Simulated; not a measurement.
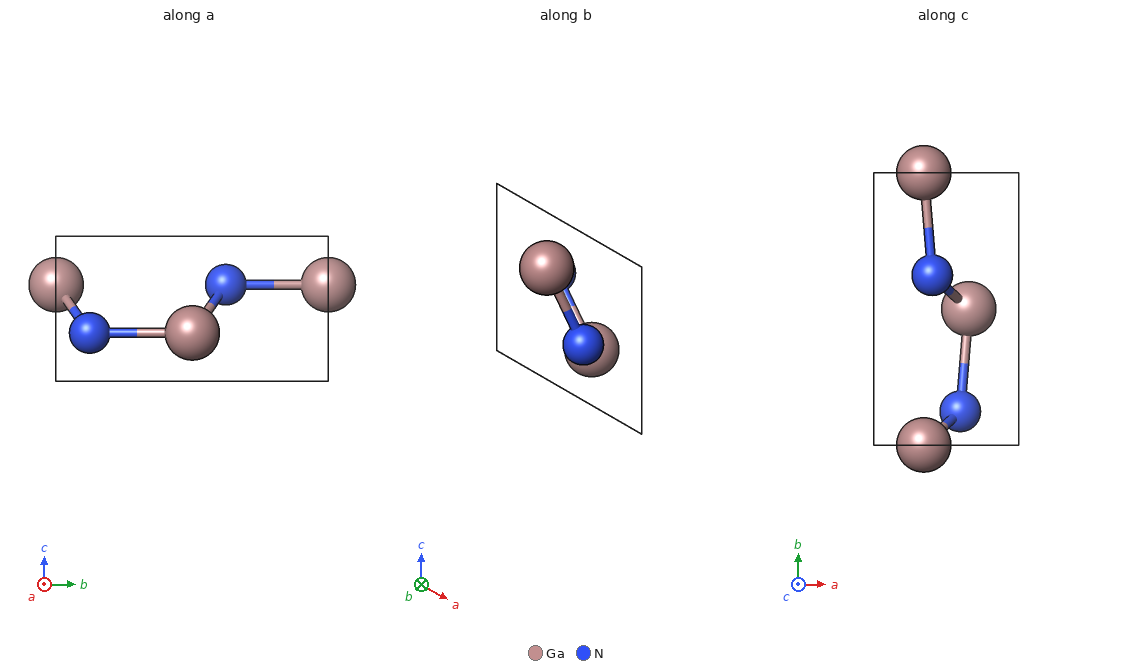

Structure drawing (ball-and-stick), viewed along the a axis, along the b axis and along the c axis. One conventional unit cell is outlined, and atoms on its boundary appear in each equivalent place.

Question: Work out the formula from the picture.

Answer: GaN. The cell holds 2 Ga, 2 N, counting shared atoms by their share.

Question: Identify the Bravais lattice.

Answer: Primitive monoclinic.

Question: Identify the space group.

Answer: P2_1 (No. 4), with Ga on 2a and N on 2a.

The cell started as a structure as deposited in the Crystallography Open Database. The cell was then strained or its atoms displaced on purpose. It went into a calculation with the program.

At this level of theory the cell isn't at rest (compressed, at 7 GPa and force components up to 3.7 eV/Å), so its distances can differ from those at equilibrium, the more so the softer the solid.

The PBE single point behind this (4 atoms in its input) took 10 s on 2 threads of Arm Neoverse V2, with a peak memory of 0.55 GiB. The host was shared with other jobs. The program was a development build.
